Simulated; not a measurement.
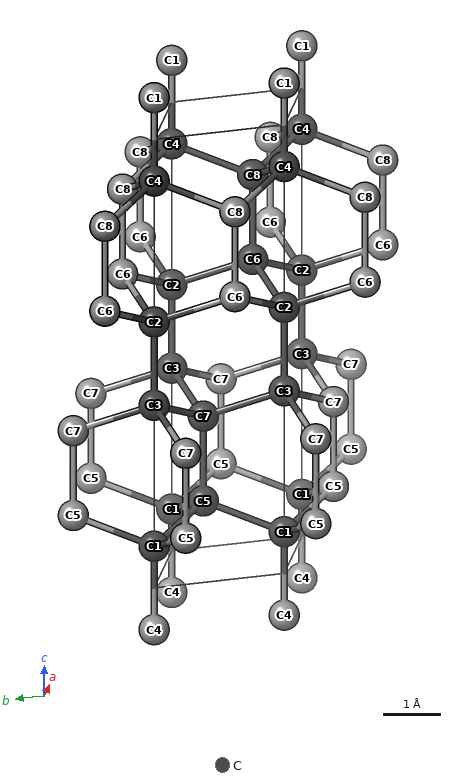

**Figure 1.** The structure (ball-and-stick view of the cell of the calculation, seen at an oblique angle; neighbours outside the cell are drawn fainter; atoms are numbered from 1 in the order of the input). An atom can appear more than once, as a periodic image. Near neighbours in the periodic cell (some may lie outside the picture): C has 4 C at 1.54 to 1.57 Å.

## What a change does: single-point calculation on C

System: C (8 atoms in the cell).
Method of the first run: DFT PBE, scalar-relativistic, plane waves, PAW, no spin polarisation.

The structure derives from an entry of the Crystallography Open Database. Text and figures count atoms from 1; the logs count them from 0 in places.

## The input, the first run
```yaml
crystal:
  lattice:
    - [2.5180184915, 0.0, 0.0]
    - [-1.2590092457, 2.1806679808, 0.0]
    - [0.0, 0.0, 8.3045881819]
  atoms:
    - { symbol: C, position: [0.0, 0.0, 0.0929681641] }
    - { symbol: C, position: [0.0, 0.0, 0.5929681641] }
    - { symbol: C, position: [0.0, 0.0, 0.4070318359] }
    - { symbol: C, position: [0.0, 0.0, 0.9070318359] }
    - { symbol: C, position: [0.3333333333, 0.6666666667, 0.1555285626] }
    - { symbol: C, position: [0.6666666667, 0.3333333333, 0.6555285626] }
    - { symbol: C, position: [0.3333333333, 0.6666666667, 0.3444714374] }
    - { symbol: C, position: [0.6666666667, 0.3333333333, 0.8444714374] }
basis:
  ecutwfc: 420
kpoints:
  mp_grid: { grid: [12, 12, 4] }
hamiltonian:
  xc: pbe
scf:
  occupations: { method: gaussian, width: 0.05 }
output:
  forces: true
  stress: true
  eigenvalues: true
```

Command:
```bash
dft run input.yaml --threads 2 --pin off --max-ram 5120MiB --backend cpu --events-out ev --progress --plain --runs-dir out
```

Hardware: 2 threads of Intel Xeon @ 2.50GHz (Skylake/Cascade Lake), 189 GiB of memory available, shared host.

## Output, shortened to warnings, some set-up lines, iterations and results (the first run)
```
Basis set: ecut = 420 eV, 909 PW (Γ), exchange–correlation on 36×36×120 points (8 copies of the dense FFT grid, shifted against one another)
Symmetry: 24 space group operations
k-points: 57 of 576
Initial density: superposition of atomic densities (neutral atoms: chi_scale 0, normalization atom), corrected by the library's trained network
[...]
SCF iter   1: F=—  HF=-2006.390606 eV  |F-HF|=—  |Δ(HF+E_count)|=         —  Δρ=2.98e-3  dr2=2.94e-3  ethr=1.77e-3  ⟨swp⟩=5.9  Hψ=6543  notcnv=0  defer=20
SCF iter   2: F=—  HF=-2006.389884 eV  |F-HF|=—  |Δ(HF+E_count)|=   7.22e-4  Δρ=1.28e-3  dr2=2.61e-4  ethr=9.20e-6  ⟨swp⟩=2.1  Hψ=2609  notcnv=0  defer=54
SCF iter   3: F=—  HF=-2006.390031 eV  |F-HF|=—  |Δ(HF+E_count)|=   1.47e-4  Δρ=5.15e-4  dr2=3.23e-5  ethr=8.16e-7  ⟨swp⟩=2.8  Hψ=2110  notcnv=0  defer=18
SCF iter   4: F=—  HF=-2006.390094 eV  |F-HF|=—  |Δ(HF+E_count)|=   6.30e-5  Δρ=8.12e-5  dr2=7.69e-7  ethr=1.01e-7  ⟨swp⟩=2.3  Hψ=2102  notcnv=0  defer=18
SCF iter   5: F=-2006.390095 eV  HF=-2006.390095 eV  |F-HF|=8.47e-9  |Δ(HF+E_count)|=   1.34e-6  Δρ=6.55e-6  dr2=8.18e-9  ethr=2.40e-9  ⟨swp⟩=2.3  Hψ=2059  notcnv=0  defer=18
SCF iter   6: F=-2006.390095 eV  HF=-2006.390095 eV  |F-HF|=5.89e-10  |Δ(HF+E_count)|=   9.82e-9  Δρ=1.20e-6  dr2=2.66e-10  ethr=2.56e-11  ⟨swp⟩=5.0  Hψ=4681  notcnv=0
SCF 1 converged in 6 iterations: F = -2006.390095 eV  dr2 = 2.66e-10
SCF converged after 6 iterations
Free energy (F): -2006.390095 eV
Harris-Foulkes:  -2006.390095 eV  (|F-HF|=5.89e-10)
Internal energy: -2006.390095 eV  (E = F + TS)
E sigma→0 (E₀):  -2006.390095 eV
Fermi energy:    15.625338 eV
--- Per-component energies (eV) ---
  E_band       = 136.856059
  E_kinetic    = 736.725275
  E_local      = -492.904958  (includes V_loc(G=0)·N_el)
  E_nonlocal   = 213.111208
  E_hartree    = 108.235723
  E_xc         = -389.416158
  E_vxc        = -483.425681  (∫ρ·V_xc dr)
  E_paw        = -793.628997  (= ΣΔE_a)
  E_vpaw       = -53.121277  (= ΣTr[D̂ρ^β])
  E_aug_tail   = 0.000070  (compensation charges beyond the density's cutoff)
  E_ewald      = -1388.512258
  E_smearing   = -0.000000  (= −TS)
  E_closure    = 0.000000  (closes the sum)
  Σ components = -2006.390095   (vs F -2006.390095, Δ=0.00e0)
--- Forces (eV/Å), atoms counted from 1 ---
  atom   1  C     -0.00000000    -0.00000000     0.00030774
  atom   2  C      0.00000000     0.00000000     0.00030774
  atom   3  C     -0.00000000    -0.00000000    -0.00030774
  atom   4  C      0.00000000     0.00000000    -0.00030774
  atom   5  C     -0.00000000     0.00000000    -0.00027898
  atom   6  C      0.00000000    -0.00000000    -0.00027898
  atom   7  C     -0.00000000     0.00000000     0.00027898
  atom   8  C      0.00000000    -0.00000000     0.00027898
  max |Σ_I F_I| component: 7.40e-17 eV/Å
--- Stress (GPa, compression-positive) ---
        0.008385      -0.000000      -0.000000
       -0.000000       0.008385       0.000000
       -0.000000       0.000000       0.006242
  P = ⅓ Tr σ = 0.0077 GPa (0.077 kbar)
```

The input of the second run differs as follows (lines with − go, lines with + come):
```diff
-  ecutwfc: 420
+  ecutrho_ratio: 4
-  xc: pbe
+  xc: lda
+  n_extra_bands: 8
```

Predict how the results change.

The total energies belong to different methods, so their difference says nothing on which is more stable or more accurate. The gap on the mesh goes from 4.54 to 4.50 eV. The pressure goes from 0.01 to −14.70 GPa. The functional changes from PBE to LDA. The number of SCF iterations is the same.

## Output, shortened to warnings, some set-up lines, iterations and results (the second run)
```
Basis set: ecut = 420 eV, 909 PW (Γ)
Symmetry: 24 space group operations
k-points: 57 of 576
Initial density: superposition of atomic densities (neutral atoms: chi_scale 0, normalization atom), corrected by the library's trained network
[...]
SCF iter   1: F=—  HF=-1943.801864 eV  |F-HF|=—  |Δ(HF+E_count)|=         —  Δρ=7.42e-3  dr2=1.10e-2  ethr=1.77e-3  ⟨swp⟩=6.0  Hψ=6462  notcnv=0  defer=21
SCF iter   2: F=—  HF=-1943.798269 eV  |F-HF|=—  |Δ(HF+E_count)|=   3.60e-3  Δρ=3.47e-3  dr2=2.04e-3  ethr=3.44e-5  ⟨swp⟩=1.9  Hψ=2432  notcnv=0  defer=58
SCF iter   3: F=—  HF=-1943.797686 eV  |F-HF|=—  |Δ(HF+E_count)|=   5.82e-4  Δρ=6.06e-4  dr2=2.22e-4  ethr=6.37e-6  ⟨swp⟩=2.3  Hψ=1959  notcnv=0  defer=58
SCF iter   4: F=—  HF=-1943.797617 eV  |F-HF|=—  |Δ(HF+E_count)|=   6.93e-5  Δρ=6.54e-5  dr2=6.90e-7  ethr=6.95e-7  ⟨swp⟩=2.0  Hψ=1789  notcnv=0  defer=58
SCF iter   5: F=—  HF=-1943.797617 eV  |F-HF|=—  |Δ(HF+E_count)|=   3.10e-7  Δρ=1.54e-5  dr2=2.62e-8  ethr=2.16e-9  ⟨swp⟩=2.0  Hψ=2051  notcnv=0  defer=58
SCF iter   6: F=-1943.797617 eV  HF=-1943.797617 eV  |F-HF|=8.09e-11  |Δ(HF+E_count)|=   3.24e-9  Δρ=2.07e-6  dr2=5.11e-10  ethr=8.18e-11  ⟨swp⟩=6.7  Hψ=5302  notcnv=0
SCF 1 converged in 6 iterations: F = -1943.797617 eV  dr2 = 5.11e-10
SCF converged after 6 iterations
Free energy (F): -1943.797617 eV
Harris-Foulkes:  -1943.797617 eV  (|F-HF|=8.09e-11)
Internal energy: -1943.797617 eV  (E = F + TS)
E sigma→0 (E₀):  -1943.797617 eV
Fermi energy:    15.350944 eV
--- Per-component energies (eV) ---
  E_band       = 130.928433
  E_kinetic    = 736.314736
  E_local      = -500.618366  (includes V_loc(G=0)·N_el)
  E_nonlocal   = 221.339029
  E_hartree    = 107.387369
  E_xc         = -386.366903
  E_vxc        = -480.909727  (∫ρ·V_xc dr)
  E_paw        = -733.843968  (= ΣΔE_a)
  E_vpaw       = -59.972139  (= ΣTr[D̂ρ^β])
  E_aug_tail   = 0.000083  (compensation charges beyond the density's cutoff)
  E_ewald      = -1388.512258
  E_core_change = 0.502660  (= ΣΔE_core)
  E_smearing   = -0.000000  (= −TS)
  E_closure    = 0.000000  (closes the sum)
  Σ components = -1943.797617   (vs F -1943.797617, Δ=0.00e0)
--- Forces (eV/Å), atoms counted from 1 ---
  atom   1  C     -0.00000000    -0.00000000    -0.00631506
  atom   2  C      0.00000000     0.00000000    -0.00631506
  atom   3  C     -0.00000000    -0.00000000     0.00631506
  atom   4  C     -0.00000000     0.00000000     0.00631506
  atom   5  C     -0.00000000     0.00000000    -0.01894587
  atom   6  C      0.00000000    -0.00000000    -0.01894587
  atom   7  C     -0.00000000     0.00000000     0.01894587
  atom   8  C      0.00000000    -0.00000000     0.01894587
  max |Σ_I F_I| component: 2.41e-16 eV/Å
--- Stress (GPa, compression-positive) ---
      -14.817271      -0.000000      -0.000000
        0.000000     -14.817271       0.000000
       -0.000000       0.000000     -14.475775
  P = ⅓ Tr σ = -14.7034 GPa (-147.034 kbar)
```

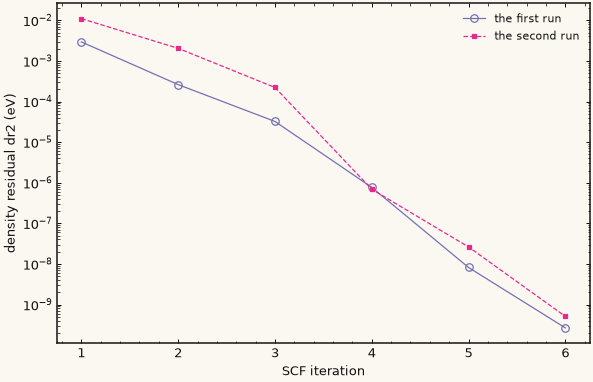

**Figure 2.** Convergence of the two runs: density residual dr2 against the SCF iteration. The first run takes 6 iterations in all, and the second run takes 6.

## The two runs side by side

| quantity | the first run | the second run |
| --- | --- | --- |
| outcome | converged | converged |
| free energy per atom (eV) | −250.7988 | −242.9747 |
| gap on the mesh (eV) | 4.54 | 4.50 |
| pressure (GPa) | 0.01 | −14.70 |
| largest force (eV/Å) | 0.000 | 0.019 |
| SCF iterations | 6 | 6 |
| irreducible k-points | 57 | 57 |
| plane waves at Γ | 909 | 909 |
| wall time (shared host) | 3.7 s | 3.4 s |

For the second run: The cell is under a tension of 14.7 GPa at this level, so it is not at its volume of zero pressure.
